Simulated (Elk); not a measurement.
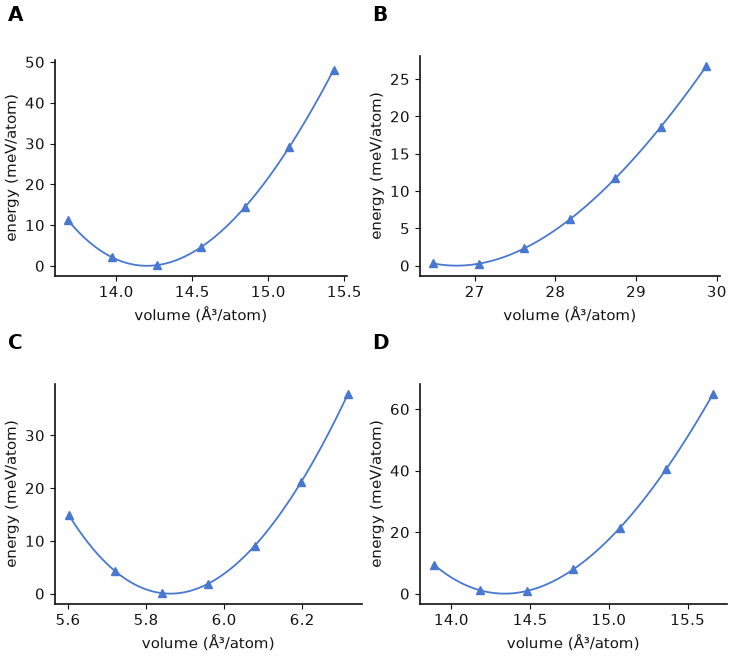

Each panel shows the energy against volume for one of these solids: AlPt, Pm-3m (No. 221); BN, F-43m (No. 216); CuAu, P4/mmm (No. 123); TlCl, Pm-3m (No. 221).

How it was computed, with Elk 11.2.3 (patched build): all-electron LAPW DFT, no spin polarisation; energies at scaled volumes of the given cell, shape and fractions fixed, counted from the fit's minimum, third-order Birch-Murnaghan fit. Level: PBEsol.

> Which panel belongs to which solid?

A is CuAu (energy from 0.14 meV/atom to 48.08 meV/atom, V0 14.2 Å³/atom, B0 174 GPa); B is TlCl (energy from 0.26 meV/atom to 26.73 meV/atom, V0 26.77 Å³/atom, B0 30 GPa); C is BN (energy from 0.10 meV/atom to 37.80 meV/atom, V0 5.862 Å³/atom, B0 386 GPa); D is AlPt (energy from 0.85 meV/atom to 64.85 meV/atom, V0 14.34 Å³/atom, B0 202 GPa).

For AlPt, limits of the calculation: spin-orbit coupling left out, heavy elements.

For CuAu, limits of the calculation: spin-orbit coupling left out, heavy elements; the atomic fractions, and in a volume scan the shape, are frozen while scaling, which makes layered, chain and framework solids too stiff.

For TlCl, limits of the calculation: spin-orbit coupling left out, heavy elements.

Wall time of the runs with 2 atoms in the input: PBEsol equation of state (3 runs), 2 to 14 min each on 2 threads; PBEsol single point, 46 min on 4 threads. They ran on various AMD EPYC, Arm Neoverse and Intel Xeon processors. Launch command of the longest: `OMP_NUM_THREADS=4 elk`. The times give a sense of scale, and aren't a controlled comparison. The hosts were shared with other jobs, which can slow a run.
